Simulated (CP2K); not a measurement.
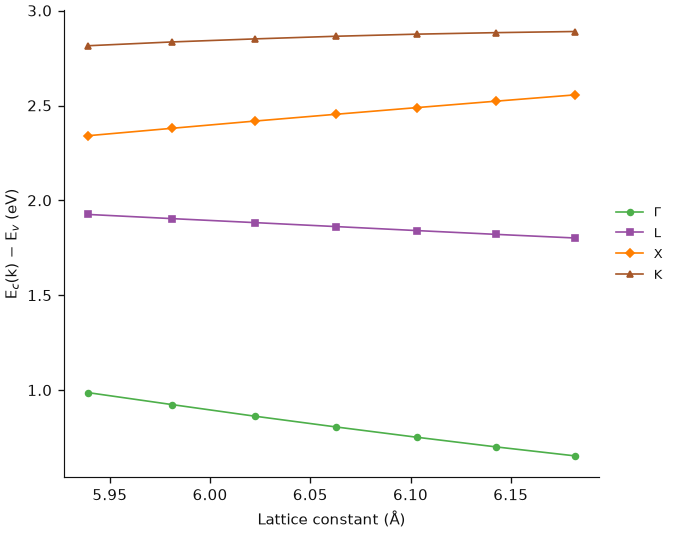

Lowest conduction level at each named k point, counted from the valence-band top at Γ.

System: zincblende CuI, space group F-43m (No. 216), 2 atoms in the primitive cell. The cell is scaled uniformly. Level of theory: PBEsol, POTENTIAL_UZH I GTH-PBE-q7, Cu GTH-PBE-q11; TZVP-MOLOPT-PBE-GTH basis, no spin polarisation, no spin-orbit coupling, 8×8×8 k mesh, Fermi-Dirac smearing of 0.05 eV; code CP2K 2026.2.

How does each level move from a = 5.939 Å to a = 6.182 Å?

Answer. Γ falls by 0.34 eV, L falls by 0.13 eV, X rises by 0.22 eV and K rises by 0.07 eV.

What are the deformation potentials dE/d ln V?

Answer. Straight lines against ln V have slopes of −2.8 eV at Γ, −1.0 eV at L, +1.8 eV at X and +0.6 eV at K.

Which of these conduction levels is lowest, and does that change?

Answer. The lowest is the one at Γ, over the whole range, so among these points the gap stays direct.

The values:
| cell | Γ (eV) | L (eV) | X (eV) | K (eV) |
| --- | --- | --- | --- | --- |
| a = 5.939 Å | 0.99 | 1.93 | 2.34 | 2.81 |
| a = 5.981 Å | 0.92 | 1.90 | 2.38 | 2.83 |
| a = 6.022 Å | 0.86 | 1.88 | 2.42 | 2.85 |
| a = 6.063 Å | 0.81 | 1.86 | 2.45 | 2.87 |
| a = 6.103 Å | 0.75 | 1.84 | 2.49 | 2.88 |
| a = 6.143 Å | 0.70 | 1.82 | 2.52 | 2.88 |
| a = 6.182 Å | 0.65 | 1.80 | 2.56 | 2.89 |

The potentials were made for another functional. The basis of atomic orbitals isn't converged, which shifts gaps and empty levels. Spin-orbit coupling is left out, which matters for I. LDA, GGA and most meta-GGA functionals understate gaps.

Run times: 7 timed runs behind this (PBEsol single point; inputs of 2 atoms) needed 90 s to 2.3 min of wall time each (median 96 s), on one thread of AMD EPYC 7571. Launch command of the longest: `OMP_NUM_THREADS=1 cp2k.psmp -i cui_scf.inp -o cui_scf.out`. The hosts were shared with other jobs, which can slow a run.
